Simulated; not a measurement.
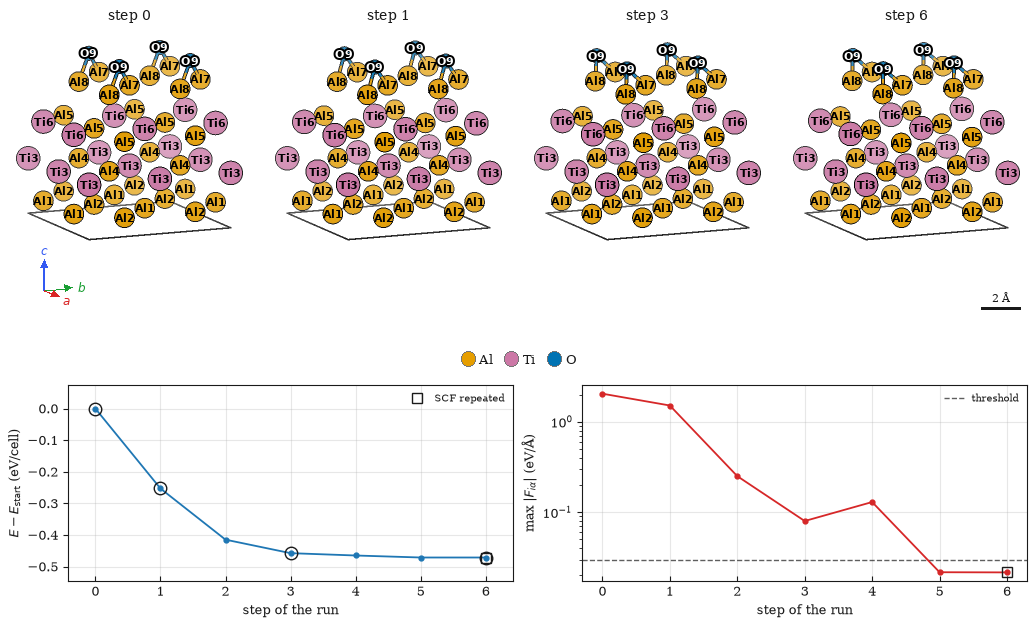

Frames of a constrained relaxation of a slab of composition Ti2Al6O (cut from the Cmmm phase), marked on the history of the run. Style: ball-and-stick. Shown: the 2 × 2 repeat of the cell, outlined in the plane, without the vacuum, slightly off an axis.

Case: O put at a bridge Al-Al site. The slab is the (0 1 0) face of TiAl2 with O on it. 4 atoms are held fixed.

The calculation used DFT PBE, scalar-relativistic, plane waves, PAW. (plane-wave cutoff 420 eV; k-point mesh 7 × 7 × 1; occupations gaussian; smearing width 0.1 eV; no spin polarisation; dipole correction; atoms relaxed in a fixed cell; force threshold 0.03 eV/Å; at most 70 steps)

Describe the path.

The largest move is that of O9, 0.73 Å at 77° to the normal (−c side). By element the largest moves are O 0.73 Å, Al 0.21 Å, Ti 0.05 Å. The cell doesn't change. Some distances before and after: Ti6–Al8 2.799 → 2.702 Å, Al7–O9 1.876 → 1.788 Å, Al8–O9 1.873 → 1.787 Å, Ti6–Al8 (another image) 2.799 → 2.881 Å. After 5 accepted moves (6 points after the start) the energy has fallen by 0.471 eV per cell of the calculation. Largest force component left free by the constraints: 2 eV/Å at the start, 0.022 eV/Å at the end. 1 step only repeated the SCF at the same geometry. Cost: 2.1 min on 1 thread of Intel(R) Xeon(R) 6975P-C (Granite Rapids), on a shared host, peak memory 0.7 GiB. From step 0 to 1: O9 moves most (0.19 Å), energy −0.253 eV per cell of the calculation. From step 1 to 3: O9 moves most (0.39 Å), energy −0.205 eV per cell of the calculation. From step 3 to 6: O9 moves most (0.15 Å), energy −13.7 meV per cell of the calculation.

```json
{"step": "0", "E − E(0), meV/atom": "0.00", "largest force component, eV/Å": "2.0435", "note": ""}
{"step": "1", "E − E(0), meV/atom": "-28.09", "largest force component, eV/Å": "1.5125", "note": ""}
{"step": "2", "E − E(0), meV/atom": "-46.08", "largest force component, eV/Å": "0.2506", "note": ""}
{"step": "3", "E − E(0), meV/atom": "-50.83", "largest force component, eV/Å": "0.0799", "note": ""}
{"step": "4", "E − E(0), meV/atom": "-51.65", "largest force component, eV/Å": "0.1296", "note": ""}
{"step": "5", "E − E(0), meV/atom": "-52.35", "largest force component, eV/Å": "0.0217", "note": ""}
{"step": "6", "E − E(0), meV/atom": "-52.35", "largest force component, eV/Å": "0.0216", "note": "same geometry, SCF repeated"}
```

Limits of the set-up: the periodic images lie only 3.9 Å apart, so the values are limited by the cell's size.
